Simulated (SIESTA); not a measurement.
System: Si, space group I4/mmm (No. 139).

Structure:
```xyz
1
Lattice="-1.6269 1.6269 1.3203 1.6269 -1.6269 1.3203 1.6269 1.6269 -1.3203" Properties=species:S:1:pos:R:3 pbc="T T T"
Si    0.0000    0.0000    0.0000
```

Computed with SIESTA 5.4.2: DFT in numerical atomic orbitals with pseudopotentials, no spin polarisation; energies at scaled volumes of the given cell, shape and fractions fixed, counted from the fit's minimum, third-order Birch-Murnaghan fit. Level: PBEsol.

- k mesh: 13×13×13
- occupations: Fermi–Dirac
- smearing width: 0.05 eV
- potentials: PseudoDojo 0.4 standard, converted to PSML, two zetas on semicore shells
- program settings: basis DZP, mesh cutoff 500 Ry

What does the calculation give for the energy and pressure against volume? The volume takes the values 13.14, 13.42, 13.70, 13.98, 14.26, 14.54, 14.82 Å³/atom.

A third-order Birch–Murnaghan fit gives V0 = 14.23 Å³/atom, B0 = 94.7 GPa and B′ = 4.7. The energy is 28.96 meV/atom at volume 13.14 Å³/atom and 6.52 meV/atom at 14.82 Å³/atom; the lowest computed point is at volume 14.26 Å³/atom (0.02 meV/atom). The pressure falls from 9.13 GPa at volume 13.14 Å³/atom to −3.35 GPa at 14.82 Å³/atom, and changes sign near 14.23 Å³/atom.

```tsv
volume (Å³/atom)	energy (meV/atom)	pressure (GPa)
13.14	28.96	9.13
13.42	15.48	6.42
13.70	6.39	4.05
13.98	1.35	1.78
14.26	0.02	-0.19
14.54	1.90	-1.90
14.82	6.52	-3.35
```

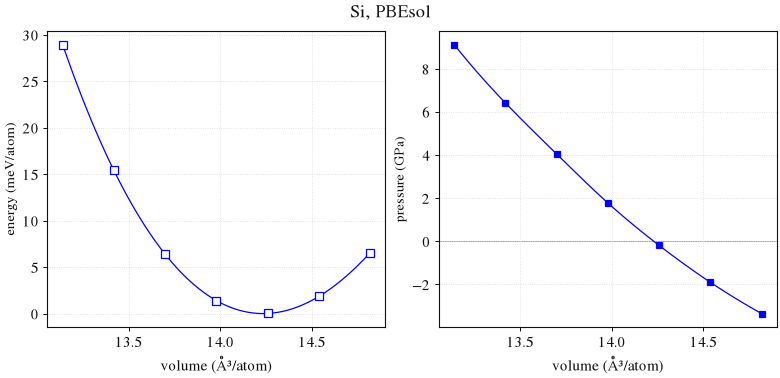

Note: mulliken charges mean little with such far-reaching orbitals; the atomic fractions, and in a volume scan the shape, are frozen while scaling, which makes layered, chain and framework solids too stiff.

The PBEsol equation of state behind this needed 3.1 min on one thread of Arm Neoverse V1. The host was shared, so the time is rough.
